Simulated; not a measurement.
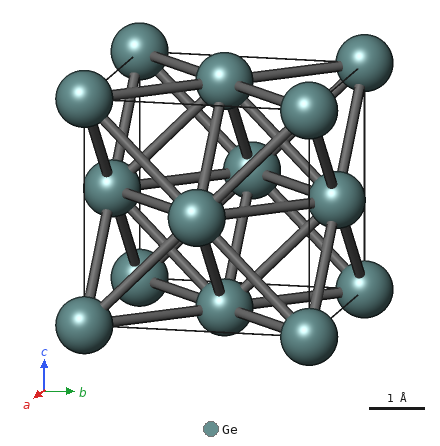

Crystal structure, ball-and-stick style, seen slightly off an axis. One conventional unit cell is framed, with atoms on its boundary repeated.

Cell constants: a = 4.24 Å, b = 4.24 Å, c = 4.24 Å, α = 90.00°, β = 90.00°, γ = 90.00°.

> How many atoms does the cell contain?

4 (germanium), counting shared atoms by their share.

> Which Bravais lattice does it have?

Face-centred cubic.

> To which structure type does it belong?

Face-centred cubic (Cu type).

Starting structure: a structure as deposited in the Crystallography Open Database, with elements exchanged, so it need not be a known form of the compound. Cell shown after relaxation with DFT r2SCAN, scalar-relativistic, plane waves, PAW.

Time and hardware: the r2SCAN cell relaxation behind this needed 17 s of wall time on one thread of virtual AMD Turin (Zen 5), with a peak memory of 0.46 GiB. The host was shared, and the program was a development build.
